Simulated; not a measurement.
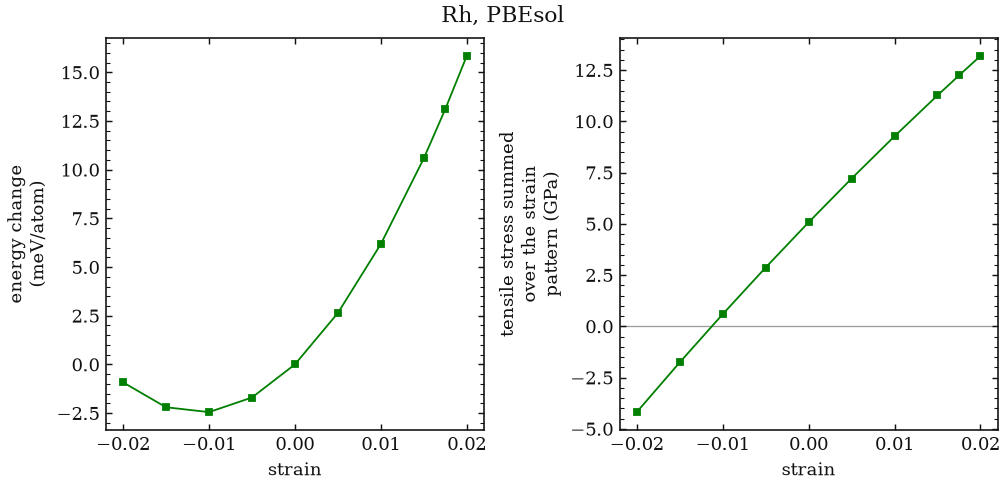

The figure shows the energy change and tensile stress summed over the strain pattern against strain for Rh, space group Fm-3m (No. 225).

Cell as given: a = 2.689 Å, b = 2.689 Å, c = 2.689 Å, α = 60.00°, β = 60.00°, γ = 60.00°; 1 atom.

Method: homogeneous strain of a crystal along one Voigt pattern with engineering shear, fractional coordinates fixed, by plane-wave density functional theory with PAW datasets, free energies less that of the undisturbed cell; scalar-relativistic. Level: PBEsol, no spin polarisation.

- wave cutoff: 420 eV
- k mesh: 22×22×22
- occupations: Gaussian
- smearing width: 0.15 eV
- k shift: (0, 0, 0) (mesh steps)
- start: as given
- strain pattern: (0, 0, 1, 0, 0, 0) (xx yy zz yz xz xy with engineering shear)

Give the values behind the plot as a table.

```tsv
strain	energy change (meV/atom)	tensile stress summed over the strain pattern (GPa)
-0.0200	-0.92	-4.2
-0.0150	-2.20	-1.8
-0.0100	-2.45	0.6
-0.0050	-1.70	2.9
0.0000	0.00	5.1
0.0050	2.64	7.2
0.0100	6.18	9.3
0.0150	10.58	11.3
0.0175	13.11	12.2
0.0200	15.84	13.2
```

Keep in mind: reference crystal is not relaxed.

Time and hardware: 10 of the runs behind this (PBEsol single point) took 2.1 to 7.5 s of wall time each (median 5.4 s), on one thread of Intel Xeon Platinum 8488C (Sapphire Rapids). The hosts were shared, so the times are rough. The program was a development build.
